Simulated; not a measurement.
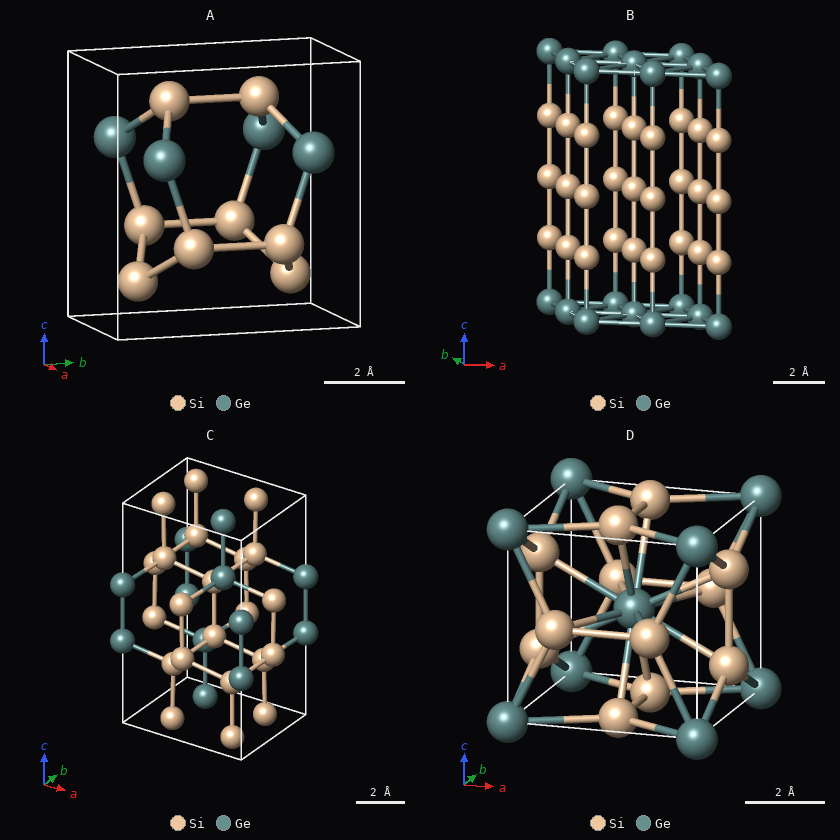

Four structures of Si₃Ge, each relaxed to rest (conventional cells in solid outline, small ones repeated, each panel with its own scale). Method: DFT PBE, scalar-relativistic, plane waves, PAW, without spin polarisation.

Question: Name the structure in each panel.

Answer: A: 8 atoms a cell on a primitive orthorhombic lattice, Pmm2; B: 4 atoms a cell on a primitive hexagonal lattice, P6/mmm; C: 24 atoms a cell on a rhombohedral (trigonal R) lattice, R-3m; D: Cr₃Si (A15) type, Pm-3n.

Question: Which of these is lowest in energy, and how far above it do the others lie?

Answer: C, then A (+11 meV/atom), B (+318 meV/atom) and D (+607 meV/atom), energies at zero smearing.

Question: Collect the results in a table.

Answer:
| panel | structure | E − E(lowest) (meV/atom) | volume (Å³/atom) | gap (eV) |
| --- | --- | --- | --- | --- |
| C | R-3m | 0 | 21.2 | 0.44 |
| A | Pmm2 | 11 | 21.2 | 0.23 |
| B | P6/mmm | 318 | 16.1 | metal |
| D | Pm-3n | 607 | 16.3 | metal |

Some of these may be structure types tried for this composition rather than known phases, and the most stable form need not be among them. Gaps are taken on the k-mesh, the band path or extra points of each run.

Run times: 4 timed runs behind this (inputs of 4 to 8 atoms) took 18 to 75 s of wall time each, on one thread of various AMD EPYC, Arm Neoverse and Intel Xeon processors. Among them: PBE cell relaxation (2 runs, 8 atoms), 18 to 31 s each; PBE single point (4 atoms), 58 s. Each time covers all that its run computed. The hosts were shared, and the program was a development build.
